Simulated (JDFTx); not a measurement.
**Run report: TiB2, band-structure run**

The run: band-structure run of TiB2 (3 atoms in the cell). Method and program: Kohn-Sham DFT of a periodic cell, PBEsol, SG15-PBE-1.2, no spin polarisation (JDFTx 1.7.0 (patched build)).

The structure derives from an entry of the Crystallography Open Database.

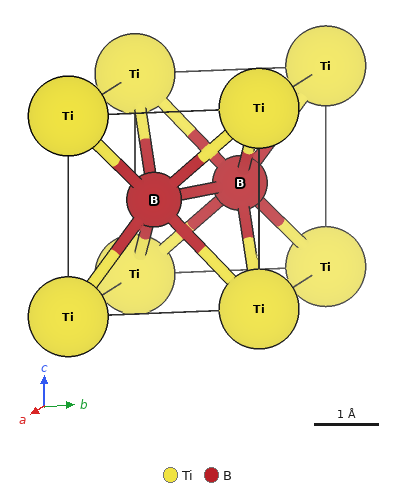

**Figure 1.** The structure (ball-and-stick view of the cell of the calculation, seen slightly off an axis). An atom can appear more than once, as a periodic image. Near neighbours in the periodic cell (some may lie outside the picture): Ti has 12 B at 2.38 Å; B has 3 B at 1.75 Å and 6 Ti at 2.38 Å.

Summary:

- outcome: converged
- space group (tolerance 0.01 Å): P6/mmm (191)
- electrons treated: 18
- gap on the band path: 0.00 eV
- hardware: 1 thread of Intel Xeon (Granite Rapids), 32 GiB of memory available, shared host
- wall time: 14 s
- peak memory: 0.09 GiB

Notes:

Points of doubt noted for this run: coarse mesh.

Input:
```
lattice \
    5.7243583767    -2.8621791884     0.0000000000 \
    0.0000000000     4.9574397745     0.0000000000 \
    0.0000000000     0.0000000000     6.1007918207
coords-type Cartesian
ion Ti     0.0000000000     0.0000000000     0.0000000000 1
ion B      2.8621791886     1.6524799247     3.0503959104 1
ion B     -0.0000000003     3.3049598498     3.0503959104 1

ion-species pseudo/Ti.upf
ion-species pseudo/B.upf
elec-cutoff 40 320
elec-ex-corr gga-PBEsol
elec-smearing Fermi 0.0018374661
elec-n-bands 15
electronic-minimize nIterations 30 energyDiffThreshold 1e-06
davidson-band-ratio 1.3
forces-output-coords Cartesian
include path.kpoints
symmetries none
fix-electron-density run.$VAR

dump-name bands.$VAR
dump End Ecomponents EigStats BandEigs Kpoints Forces
```

File path.kpoints:
```
kpoint +0.0000000000 +0.0000000000 +0.0000000000 0.020000000000
kpoint +0.1000000000 +0.0000000000 +0.0000000000 0.020000000000
kpoint +0.2000000000 +0.0000000000 +0.0000000000 0.020000000000
kpoint +0.3000000000 +0.0000000000 +0.0000000000 0.020000000000
kpoint +0.4000000000 +0.0000000000 +0.0000000000 0.020000000000
kpoint +0.5000000000 +0.0000000000 +0.0000000000 0.020000000000
kpoint +0.4444444444 +0.1111111111 +0.0000000000 0.020000000000
kpoint +0.3888888889 +0.2222222222 +0.0000000000 0.020000000000
kpoint +0.3333333333 +0.3333333333 +0.0000000000 0.020000000000
kpoint +0.2857142857 +0.2857142857 +0.0000000000 0.020000000000
kpoint +0.2380952381 +0.2380952381 +0.0000000000 0.020000000000
kpoint +0.1904761905 +0.1904761905 +0.0000000000 0.020000000000
kpoint +0.1428571429 +0.1428571429 +0.0000000000 0.020000000000
kpoint +0.0952380952 +0.0952380952 +0.0000000000 0.020000000000
kpoint +0.0476190476 +0.0476190476 +0.0000000000 0.020000000000
kpoint +0.0000000000 +0.0000000000 +0.0000000000 0.020000000000
kpoint +0.0000000000 +0.0000000000 +0.1000000000 0.020000000000
kpoint +0.0000000000 +0.0000000000 +0.2000000000 0.020000000000
kpoint +0.0000000000 +0.0000000000 +0.3000000000 0.020000000000
kpoint +0.0000000000 +0.0000000000 +0.4000000000 0.020000000000
kpoint +0.0000000000 +0.0000000000 +0.5000000000 0.020000000000
kpoint +0.0833333333 +0.0000000000 +0.5000000000 0.020000000000
kpoint +0.1666666667 +0.0000000000 +0.5000000000 0.020000000000
kpoint +0.2500000000 +0.0000000000 +0.5000000000 0.020000000000
kpoint +0.3333333333 +0.0000000000 +0.5000000000 0.020000000000
kpoint +0.4166666667 +0.0000000000 +0.5000000000 0.020000000000
kpoint +0.5000000000 +0.0000000000 +0.5000000000 0.020000000000
kpoint +0.4444444444 +0.1111111111 +0.5000000000 0.020000000000
kpoint +0.3888888889 +0.2222222222 +0.5000000000 0.020000000000
kpoint +0.3333333333 +0.3333333333 +0.5000000000 0.020000000000
kpoint +0.2916666667 +0.2916666667 +0.5000000000 0.020000000000
kpoint +0.2500000000 +0.2500000000 +0.5000000000 0.020000000000
kpoint +0.2083333333 +0.2083333333 +0.5000000000 0.020000000000
kpoint +0.1666666667 +0.1666666667 +0.5000000000 0.020000000000
kpoint +0.1250000000 +0.1250000000 +0.5000000000 0.020000000000
kpoint +0.0833333333 +0.0833333333 +0.5000000000 0.020000000000
kpoint +0.0416666667 +0.0416666667 +0.5000000000 0.020000000000
kpoint +0.0000000000 +0.0000000000 +0.5000000000 0.020000000000
kpoint +0.5000000000 +0.0000000000 +0.5000000000 0.020000000000
kpoint +0.5000000000 +0.0000000000 +0.4000000000 0.020000000000
kpoint +0.5000000000 +0.0000000000 +0.3000000000 0.020000000000
kpoint +0.5000000000 +0.0000000000 +0.2000000000 0.020000000000
kpoint +0.5000000000 +0.0000000000 +0.1000000000 0.020000000000
kpoint +0.5000000000 +0.0000000000 +0.0000000000 0.020000000000
kpoint +0.3333333333 +0.3333333333 +0.0000000000 0.020000000000
kpoint +0.3333333333 +0.3333333333 +0.1000000000 0.020000000000
kpoint +0.3333333333 +0.3333333333 +0.2000000000 0.020000000000
kpoint +0.3333333333 +0.3333333333 +0.3000000000 0.020000000000
kpoint +0.3333333333 +0.3333333333 +0.4000000000 0.020000000000
kpoint +0.3333333333 +0.3333333333 +0.5000000000 0.020000000000
```

Launch command:
```bash
jdftx -c 1 -i bands.in -o bands.out
```

Log:
```
*************** JDFTx 1.7.0 (patched build) ***************

Input parsed successfully to the following command list (including defaults):
[... the input with its defaults ...]

---------- Initializing the Grid ----------
R =
[      5.72436     -2.86218            0  ]
[            0      4.95744            0  ]
[            0            0      6.10079  ]
unit cell volume = 173.129
G =
[    1.09762   0.633713         -0  ]
[          0    1.26743          0  ]
[          0         -0     1.0299  ]
Minimum fftbox size, Smin = [  48  48  52  ]
Chosen fftbox size, S = [  48  48  54  ]

---------- Initializing tighter grid for wavefunction operations ----------
R =
[      5.72436     -2.86218            0  ]
[            0      4.95744            0  ]
[            0            0      6.10079  ]
unit cell volume = 173.129
G =
[    1.09762   0.633713         -0  ]
[          0    1.26743          0  ]
[          0         -0     1.0299  ]
Minimum fftbox size, Smin = [  36  36  36  ]
Chosen fftbox size, S = [  36  36  36  ]

---------- Exchange Correlation functional ----------
Initalized PBEsol GGA exchange.
Initalized PBEsol GGA correlation.

---------- Setting up pseudopotentials ----------
Width of ionic core gaussian charges (only for fluid interactions / plotting) set to 0

Reading pseudopotential file 'pseudo/Ti.upf':
  'Ti' pseudopotential, 'PBE' functional
  Generated using ONCVPSP code by D. R. Hamann
  12 valence electrons, 0 orbitals, 6 projectors, 602 radial grid points, with lMax = 2
  Core radius for overlap checks: 2.07 bohrs.

Reading pseudopotential file 'pseudo/B.upf':
  'B' pseudopotential, 'PBE' functional
  Generated using ONCVPSP code by D. R. Hamann
  3 valence electrons, 0 orbitals, 4 projectors, 602 radial grid points, with lMax = 1
  Core radius for overlap checks: 1.60 bohrs.

Initialized 2 species with 3 total atoms.

Folded 50 k-points by 1x1x1 to 50 k-points.

---------- Setting up k-points, bands, fillings ----------
No reducable k-points.
Computing the number of bands and number of electrons
Calculating initial fillings.
nElectrons:  18.000000   nBands: 15   nStates: 50

----- Setting up reduced wavefunction bases (one per k-point) -----
average nbasis = 2092.800 , ideal nbasis = 2091.965

---------- Setting up ewald sum ----------
Optimum gaussian width for ewald sums = 1.851456 bohr.
Real space sum over 1089 unit cells with max indices [  5  5  4  ]
Reciprocal space sum over 2197 terms with max indices [  6  6  6  ]

---------- Allocating electronic variables ----------
Reading n from file 'run.n' ... done
Initializing wave functions:  (No orbitals for LCAO)  bandwidth-limited random numbers

----------- Band structure minimization -------------
Minimization will be done independently for each quantum number.

---- Minimization of quantum number:     0  [ +0.0000000 +0.0000000 +0.0000000 ]  0.040000000 ----
BandDavidson: Iter:   0  Eband: +0.410053766400123
BandDavidson: Iter:   1  Eband: +0.195816089866925  dEband: -2.142377e-01
BandDavidson: Iter:   2  Eband: +0.139326459996907  dEband: -5.648963e-02
BandDavidson: Iter:   3  Eband: +0.121437220565452  dEband: -1.788924e-02
[... 909 lines of inner loops ...]
BandDavidson: Iter:  11  Eband: +0.102928296695412  dEband: -2.338965e-06
BandDavidson: Iter:  12  Eband: +0.102927430911841  dEband: -8.657836e-07
BandDavidson: Converged (dEband<1.000000e-06)
	FillingsUpdate:  mu: +0.561146204  nElectrons: 18.000000
WARNING: these k-points are no uniform mesh, so that mu and the fillings of partly filled bands are only those of these points: take mu from the calculation that made the density or potential.

Dumping 'bands.eigStats' ...
	eMin: -1.530968 at state 15 ( [ +0.000000 +0.000000 +0.000000 ] spin 0 )
	HOMO: +0.557967 at state 19 ( [ +0.000000 +0.000000 +0.400000 ] spin 0 )
	mu  : +0.561146
	LUMO: +0.562757 at state 10 ( [ +0.238095 +0.238095 +0.000000 ] spin 0 )
	eMax: +0.943091 at state 45 ( [ +0.333333 +0.333333 +0.100000 ] spin 0 )
	HOMO-LUMO gap: +0.004791
	Optical gap  : +0.009194 at state 10 ( [ +0.238095 +0.238095 +0.000000 ] spin 0 )
Done!
```
